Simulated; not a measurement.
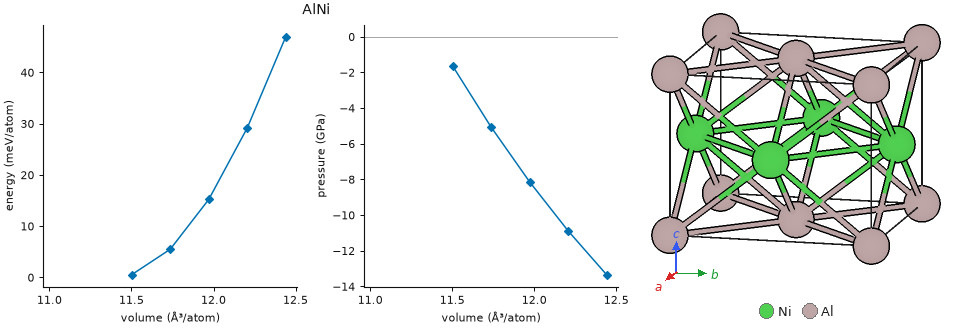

Plotted: energy and pressure against volume for AlNi, space group Cmmm (No. 65). The conventional cell is drawn beside the plot.

Cell as given: a = 2.752 Å, b = 2.752 Å, c = 3.099 Å, α = 90.00°, β = 90.00°, γ = 90.43°; 2 atoms.

Computed with an electronic-structure code: all-electron LAPW DFT, collinear spins; energies at scaled volumes of the given cell, shape and fractions fixed, counted from the fit's minimum, third-order Birch-Murnaghan fit. Level: LDA, collinear spin.

| setting | value |
| --- | --- |
| k mesh | 10×10×9 |
| occupations | Fermi–Dirac |
| smearing width | 0.05 eV |
| potentials | all electron LAPW, scalar relativistic |
| program settings | basis error eV/atom 0.001 |

The points at volume 11.03 Å³/atom and 11.27 Å³/atom are left out of the plot. What values does the calculation give there?

```tsv
volume (Å³/atom)	energy (meV/atom)	pressure (GPa)
11.03	7.18	6.47
11.27	0.89	2.20
```

Caveats: the program warns: seeded moment not kept; the atomic fractions, and in a volume scan the shape, are frozen while scaling, which makes layered, chain and framework solids too stiff.

The LDA equation of state behind this (2 atoms in its input) took 4.2 min (wall time) on 2 threads of Intel Xeon Platinum 8175M (Skylake/Cascade Lake). The host was shared with other jobs. The program was a development build.
